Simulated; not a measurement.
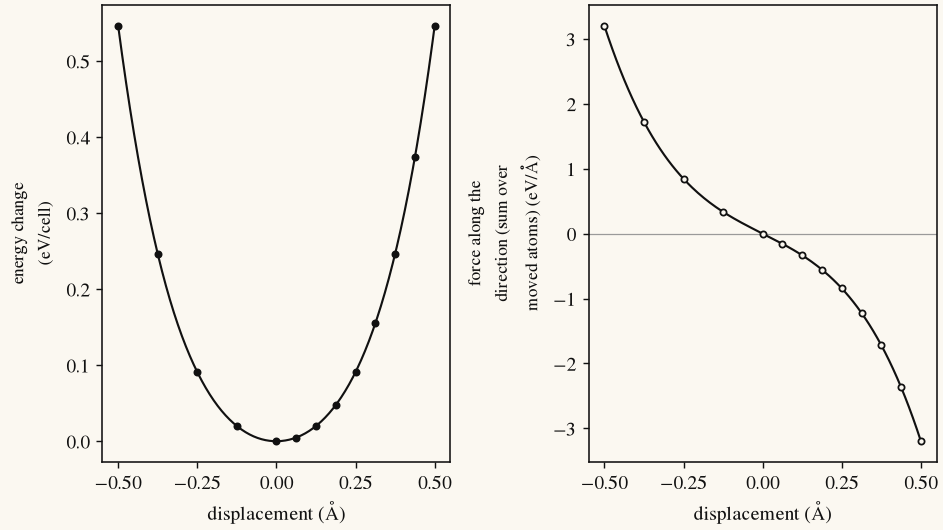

Figure. Energy change and force along the direction (sum over moved atoms) against displacement for MgSe, space group Fm-3m (No. 225).

The points at displacement −0.375, −0.125, 0.25 and 0.5 follow from computed ones by symmetry.

The energy rises on both sides of the starting structure, which is therefore the lowest of these points. The energy change is 0.5461 eV/cell at displacement −0.5000 Å and 0.5461 eV/cell at 0.5000 Å; the lowest computed point is at displacement 0.0000 Å (0.0000 eV/cell). The force along the direction (sum over moved atoms) falls from 3.20 eV/Å at displacement −0.5000 Å to −3.20 eV/Å at 0.5000 Å, and changes sign near 0.00 Å. The harmonic force constant k (E = k x²/2 near the start) is 2.45 eV/Å².

Calculation: all atoms of one element of a crystal moved along a line, all else fixed, by plane-wave density functional theory with PAW datasets, free energies less that of the undisturbed cell; scalar-relativistic. Level: r2SCAN, no spin polarisation.

wave cutoff 500 eV; k mesh 8×8×8; occupations Gaussian; smearing width 0.05 eV; k shift (0, 0, 0) (mesh steps); start as given; moved element Se; direction (0, 0, −1) (Cartesian unit vector).

Starting cell:
```xyz
2
Lattice="0.0000 2.7255 2.7255 2.7255 0.0000 2.7255 2.7255 2.7255 0.0000" Properties=species:S:1:pos:R:3 pbc="T T T"
Mg    0.0000    0.0000    0.0000
Se    2.7255    2.7255    2.7255
```

Keep in mind: reference crystal is not relaxed.

Time and hardware: 9 of the runs behind this (r2SCAN single point; inputs of 2 atoms) needed 4.3 to 12 s of wall time each (median 8.7 s), on one thread of Arm Neoverse V1. Launch command: `dft run input.yaml --threads 1 --pin off --max-ram 2560MiB --backend cpu --events-out ev --progress --plain --runs-dir out`. The hosts were shared with other jobs. The program was a development build.
